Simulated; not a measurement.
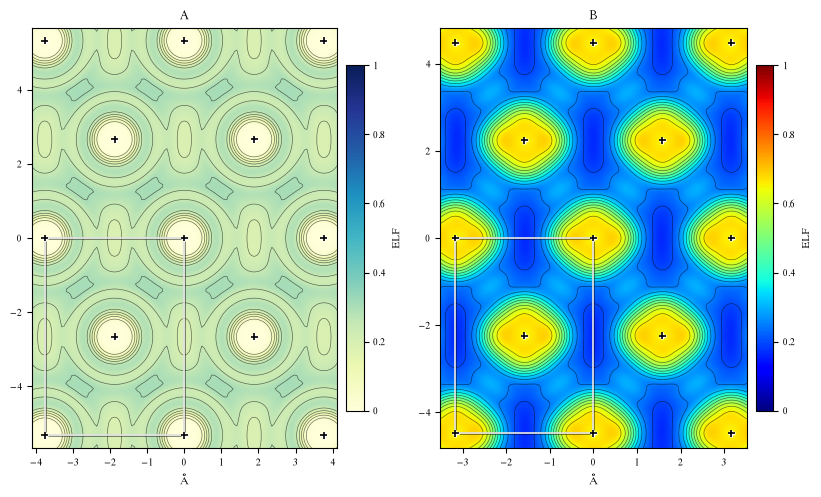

The electron localisation function of 2 systems, each on a plane through atoms (crosses mark nuclei in the plane).

All numbers below come from an electronic-structure code, Kohn-Sham DFT of a periodic cell, PBEsol0, built-in PAW.

System 1: Pt, the (110) plane of the conventional cell. Space group Im-3m; a cell that goes back to a database of computed crystals (as listed there, or changed since), not necessarily the ambient phase; computed pressure about −16 GPa in this cell.

System 2: In, the (101) plane of the conventional cell. Space group Im-3m; a cell that goes back to a database of computed crystals (as listed there, or changed since), not necessarily the ambient phase; computed pressure about −3 GPa in this cell.

```yaml
crystal:
  lattice:
    - [3.76505, 0.00000, 0.00000]
    - [0.00000, 3.76505, 0.00000]
    - [0.00000, 0.00000, 3.76505]
  atoms:
    - { symbol: In, position: [0.00000, 0.00000, 0.00000] }
    - { symbol: In, position: [0.50000, 0.50000, 0.50000] }
```

**Which map belongs to which system?**

Panel A is system 2, In: the plane holds In. In–In (3.26 Å): the ELF is about 0.30 at the midpoint: no localised pair shows between them. Panel B is system 1, Pt: the plane holds Pt. Pt–Pt (2.74 Å): the ELF is about 0.30 at the midpoint (no shared electron pair shows on this line).

Of two timed runs behind this (PBEsol0 single point), the shorter took 6.2 s of wall time and the longer 18 s, on one NVIDIA H100 GPU, with 2 threads of AMD EPYC 7R13 (Zen 3). The hosts were shared, so the times are rough. The program was a development build.
